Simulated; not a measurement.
AlAs (slab)

```
CELL_PARAMETERS angstrom
4.04165 0.00000 0.00000
-2.02083 3.50017 0.00000
0.00000 0.00000 25.79450
ATOMIC_POSITIONS crystal
As 0.33333 0.66667 0.29076
Al 0.66667 0.33333 0.32304
As 0.66667 0.33333 0.41949
Al 0.33333 0.66667 0.45178
As 0.33333 0.66667 0.54822
Al 0.66667 0.33333 0.58051
As 0.66667 0.33333 0.67696
Al 0.33333 0.66667 0.70924
```

Not relaxed (largest force component 0.7 eV/Å).

Level of theory: DFT PBEsol, scalar-relativistic, plane waves, PAW.

### What will maps of the valence pseudo-density and electron localisation function show?

Al–As (2.48 Å): the density is about 0.45 e/Å³ at the midpoint; the ELF peaks at about 0.90 between the atoms.

### Does the calculation make it a metal, or give it a gap?

It has no gap at the Fermi level at this level of theory.

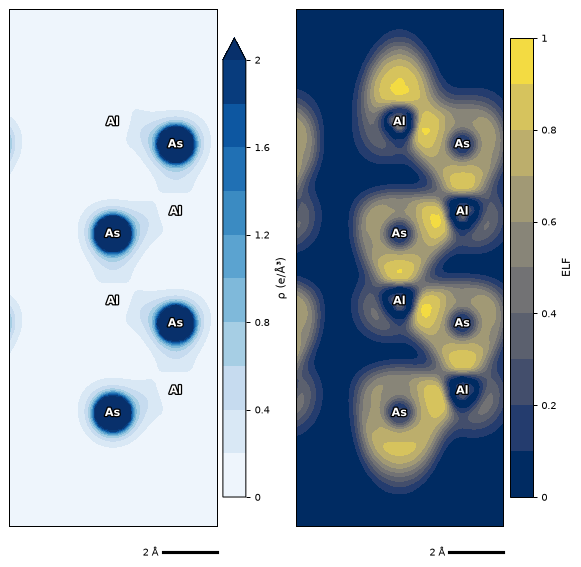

Computed valence pseudo-density and electron localisation function on the (110) plane of the calculation cell, a cut from vacuum to vacuum, in this order. 

Timing: the PBEsol single point behind this (8 atoms in its input) took 35 s of wall time on one thread of Intel Xeon Platinum 8259CL (Skylake/Cascade Lake), with a peak memory of 0.6 GiB. The host was shared, and the program was a development build.
